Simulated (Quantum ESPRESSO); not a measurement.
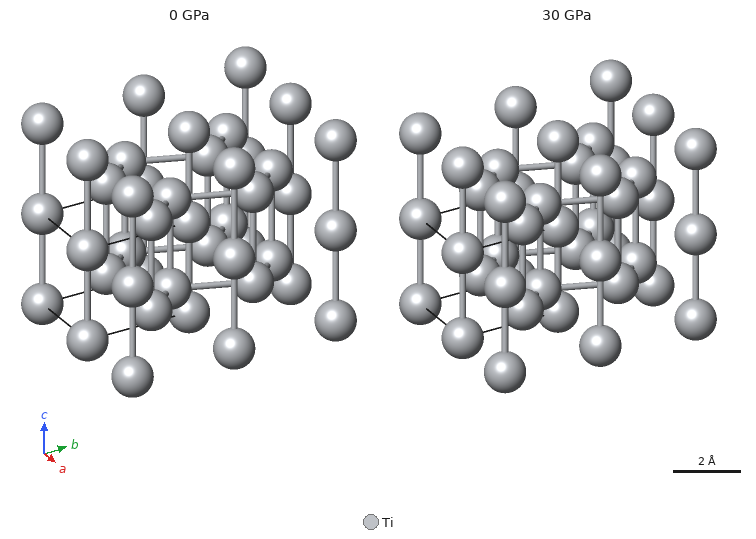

Solid Ti (set up in P6/mmm), relaxed (cell and atoms) at several target pressures. The picture shows the first and the last member. A ball-and-stick model of the cell of the calculation, repeated 2 × 2 × 2 with one cell outlined, seen slightly off an axis.

Computed with Quantum ESPRESSO 7.5: PBEsol, GBRV 1.5 PBEsol. (plane-wave cutoff 707.5 eV; k-point mesh 7 × 7 × 9; occupations fermi-dirac; smearing width 0.05 eV; no spin polarisation)

```tsv
pressure (GPa)	volume (Å³/atom)	a (Å)	c (Å)
0	16.467	4.515	2.798
2	?	?	?
5	15.839	4.455	2.765
10	15.305	4.402	2.736
20	14.426	4.313	2.687
30	13.719	4.238	2.646
```

Q: One row is withheld. What does the calculation give there?

A: Murnaghan's form V = V₀(1 + B′P/B₀)^(−1/B′), with V₀ = 16.467 Å³ from the row at zero pressure, fits the other rows with B₀ = 121 GPa and B′ = 3.17 (largest miss 0.008 Å³). At 2 GPa it gives 16.467 × (1 + 3.17 × 2/121)^(−1/3.17) = 16.204 Å³ per atom. The calculation gives 16.203 Å³/atom (a = 4.490 Å, c = 2.784 Å). The estimate is 0.001 Å³/atom too high. From the first member to the last: Ti–Ti 2.958 → 2.782 Å, Ti–Ti 2.607 → 2.447 Å, Ti–Ti 2.798 → 2.646 Å.

The whole series:

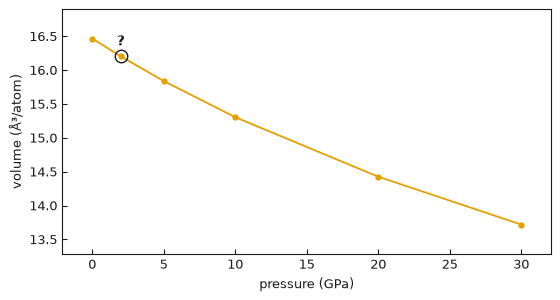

Run times: 6 timed runs behind this (PBEsol cell relaxation; inputs of 3 atoms) took 2.2 to 2.4 min of wall time each (median 2.3 min), on 2 MPI ranks of Arm Neoverse V1. Launch command: `OMP_NUM_THREADS=1 mpirun -n 2 pw.x -nk 2 -in pw.in > pw.out`. The hosts were shared with other jobs, which can slow a run.
